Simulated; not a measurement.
```
Tl I
1.0
     4.57736    0.00000    0.00000
     0.00000   12.69183    0.00000
     0.00000    0.00000    5.09721
Tl I
4 4
Direct
  0.00000 0.39501 0.25000
  0.50000 0.89501 0.25000
  0.00000 0.60499 0.75000
  0.50000 0.10499 0.75000
  0.00000 0.13598 0.25000
  0.50000 0.63598 0.25000
  0.00000 0.86402 0.75000
  0.50000 0.36402 0.75000
```

Space group Cmcm.

Computed with an electronic-structure code, DFT PBEsol, scalar-relativistic, plane waves, PAW.

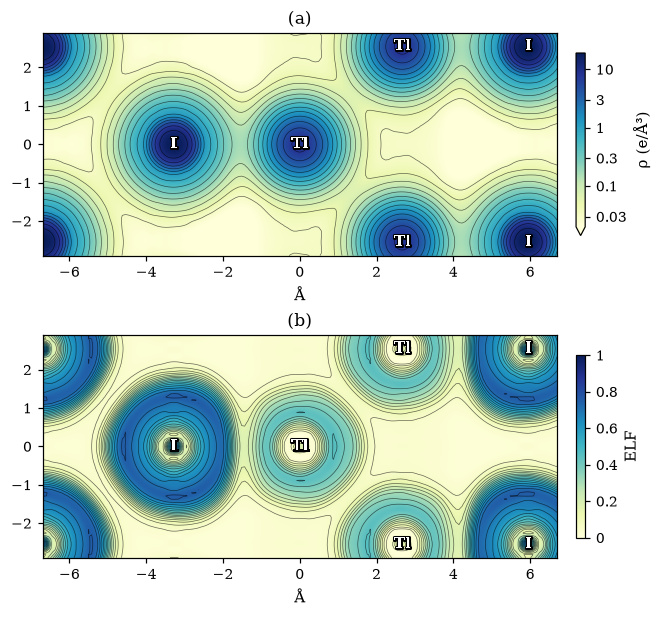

TlI. (a) valence charge density (pseudo); (b) ELF on the (100) plane of the conventional cell.

In a PAW calculation such maps are meaningful between the atoms, not at the nuclei.

> What do the fields say about this system?

- The plane passes through Tl and I nuclei.
- Tl–I (3.29 Å): ρ is about 0.17 e/Å³ halfway; the ELF is about 0.25 at the midpoint.
- Between the atoms the lowest density in this plane is 0.01 e/Å³.

Time and hardware: the PBEsol cell relaxation behind this (4 atoms in its input) took 53 s of wall time on 2 threads of Arm Neoverse V2, with a peak memory of 0.58 GiB. The host was shared, so the time is rough. The program was a development build.
